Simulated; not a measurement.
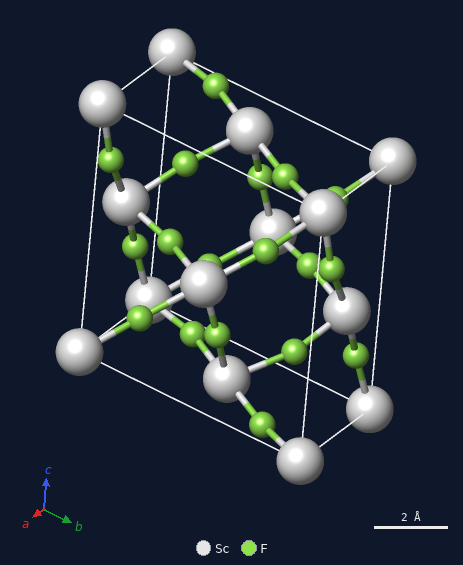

This ball-and-stick model is shown slightly off an axis. One unit cell is framed, with atoms on its boundary repeated.

Unit-cell dimensions: a = 6.95 Å, b = 6.95 Å, c = 6.95 Å, α = 109.27°, β = 109.27°, γ = 109.27°.

Pairs joined by sticks: F–Sc up to 2.51 Å (cut-off distances).

The composition is ScF$_{3}$.

**Give the coordination environment of F.**

Two Sc at about 1.9 to 2.1 Å.

**What is the topology of the bonding, in broad terms?**

The bonds build a three-dimensional framework.

**What structure would it have without the distortion?**

It is a distorted form of a primitive cubic structure, space group Pm-3m (No. 221) within 0.60 Å: ReO₃ type.

The initial geometry was a structure as deposited in the Crystallography Open Database. The cell is a frame of a molecular-dynamics run on it. A calculation with the program used it as input.

At this level of theory the cell isn't at rest (force components up to 1.5 eV/Å), so its distances can differ from those at equilibrium, the more so the softer the solid.
